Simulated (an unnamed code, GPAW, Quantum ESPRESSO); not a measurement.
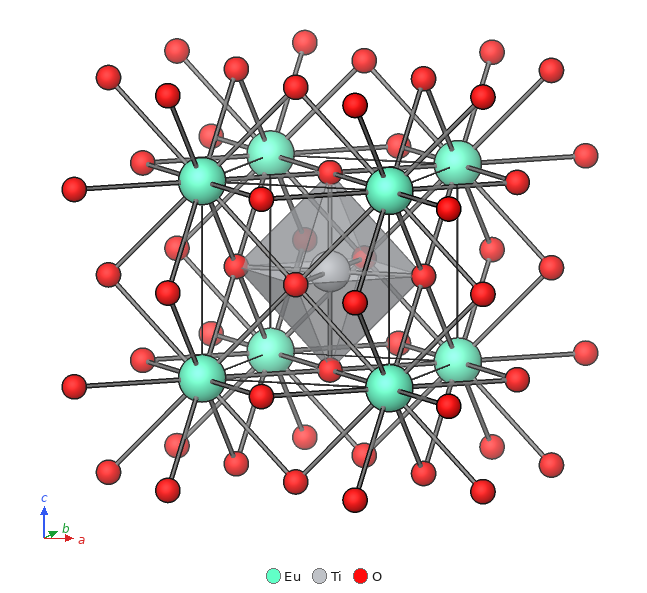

EuTiO₃, cubic perovskite, space group Pm-3m (No. 221), a = 3.905 Å, b = 3.905 Å, c = 3.905 Å, α = 90.00°, β = 90.00°, γ = 90.00° (11.91 Å³/atom). We look at a polyhedral model of the crystal slightly off an axis. Atoms at the boundary of the conventional unit cell (the box) are drawn once for each face, edge or corner they touch. Some atoms of the next cells are drawn as well. The cell is a structure as deposited in the Crystallography Open Database.

The cell was scaled uniformly, at fixed shape and fractional positions, in four programs or potential sets. Alike in all runs: functional PBE; k mesh 7 × 7 × 7 on the run's cell of 5 atoms; occupations fermi-dirac, width 0.05 eV; collinear spin, ferromagnetic start; no spin-orbit coupling.

Energies from unnamed-code LAPW (all-electron):

| volume (Å³/atom) | E − E(lowest point) (meV/atom) |
| --- | --- |
| 11.195 | 43.26 |
| 11.433 | 22.71 |
| 11.671 | 9.10 |
| 11.909 | 1.74 |
| 12.148 | 0.00 |
| 12.386 | 3.31 |
| 12.624 | 11.17 |

### What equilibrium volume and bulk modulus do these points give?

V0 = 12.11 Å³/atom (a0 = 3.926 Å), B0 = 176 GPa and B0′ = 4.4. V0 lies 1.7 % above the volume of the cell as given.

The same fit in all programs:

```tsv
program	V0 (Å³/atom)	a0 (Å)	B0 (GPa)	B0′
unnamed-code LAPW (all-electron)	12.11	3.926	176	4.4
Quantum ESPRESSO (SSSP 1.3 efficiency)	12.11	3.927	177	4.4
GPAW (PAW data 1.2.1)	?	?	?	?
unnamed code (unnamed-code PAW soft_1)	12.10	3.926	176	4.4
```

### Estimate the row of GPAW (PAW data 1.2.1).

V0 = 12.17 Å³/atom, a0 = 3.933 Å, B0 = 176 GPa and B0′ = 4.4. The other rows span 12.10 to 12.11 Å³/atom and 176 to 177 GPa.

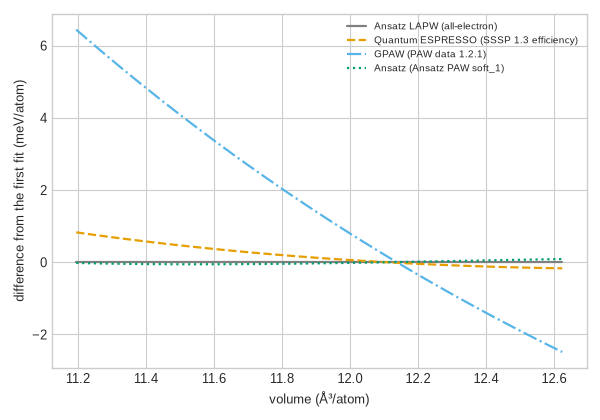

Each fitted curve, counted from its own minimum, less that of unnamed-code LAPW (all-electron). With one functional throughout, the spread comes from potentials, basis sets and numerical settings; B0′ is uncertain by a few tenths over so narrow a range. Each run keeps the magnetic state that it reached from a ferromagnetic start.

Notes on single rows: GPAW (PAW data 1.2.1): one-centre terms of the f shell are cut off.

Caveat: semilocal functionals without U treat localised f shells poorly, and where the shell is open runs can settle in different occupations.

Wall time of the runs with 5 atoms in the input: PBE equation of state in the unnamed code (2 runs), 45 s to 6 min each on 1 to 4 threads. They ran on various Arm Neoverse and Intel Xeon processors. The hosts were shared, so the times are rough. The unnamed code was a development build. Quantum ESPRESSO was version 7.5.
